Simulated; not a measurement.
This input was run:

```yaml
crystal:
  lattice:
    - [2.6205428149, 0.0, 0.0]
    - [-1.3102714075, 2.2694566494, 0.0]
    - [0.0, 0.0, 2.46635439]
  atoms:
    - { symbol: Si, position: [0.0, 0.0, 0.0] }
hamiltonian:
  xc: pbe
  pseudopotentials: { kind: paw }
kpoints:
  mp_grid: { grid: [12, 12, 11] }
  band_path:
    path:
      - [[0.0, 0.0, 0.0], [0.5, 0.0, 0.0], [0.3333333333, 0.3333333333, 0.0], [0.0, 0.0, 0.0], [0.0, 0.0, 0.5], [0.5, 0.0, 0.5], [0.3333333333, 0.3333333333, 0.5], [0.0, 0.0, 0.5]]
      - [[0.5, 0.0, 0.5], [0.5, 0.0, 0.0]]
      - [[0.3333333333, 0.3333333333, 0.0], [0.3333333333, 0.3333333333, 0.5]]
    npoints: 14
scf:
  occupations: { method: fermi_dirac, width: 0.05 }
  n_extra_bands: 6
output:
  forces: true
  stress: true
  eigenvalues: true
  fatbands: false
```

System: Si, space group P6/mmm (No. 191), 1 atom in the cell.

Method: PBE, built-in PAW, no spin polarisation, no spin-orbit coupling, 12×12×11 k mesh, 420 eV cutoff, Fermi-Dirac smearing of 0.05 eV.

What will the band structure look like? The path is Γ–M–K–Γ–A–L–H–A|L–M|K–H.

A metal: 2 bands cross the Fermi level along this path. Bands cross the Fermi level on Γ–M, M–K, K–Γ, Γ–A, A–L, H–A and L–M, and not on L–H and K–H. At H the nearest levels lie 0.76 eV below and 1.08 eV above the Fermi level.

The cell is at 3 GPa in this functional. This isn't the form of Si at room conditions, which is diamond.

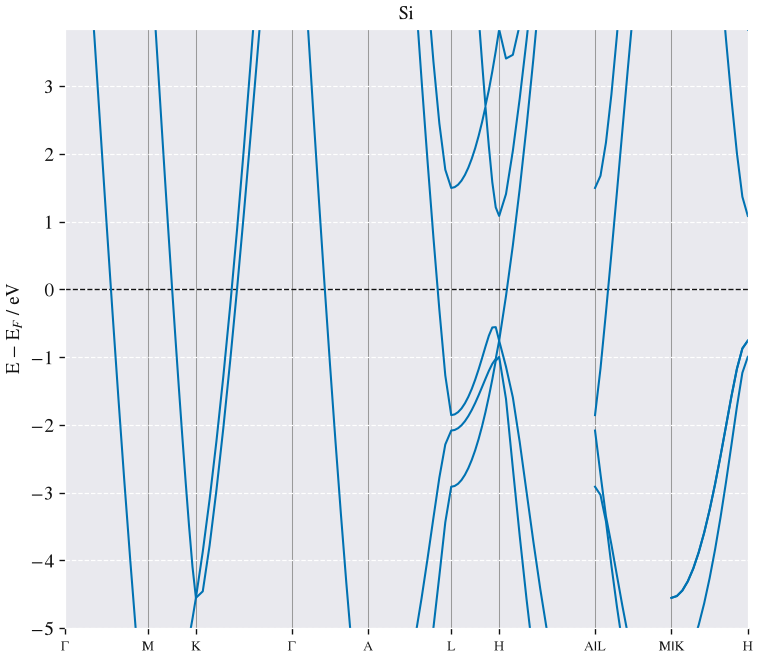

Band structure. Energies are counted from the Fermi level.

Time and hardware: a run of the PBE band structure behind this took 1.3 s of wall time on 2 threads of Arm Neoverse V1, with a peak memory of 0.26 GiB. Launch command: `dft run input.yaml --threads 2 --pin off --max-ram 5632MiB --backend cpu --events-out ev --progress --plain --runs-dir out`. The host was shared, and the program was a development build.
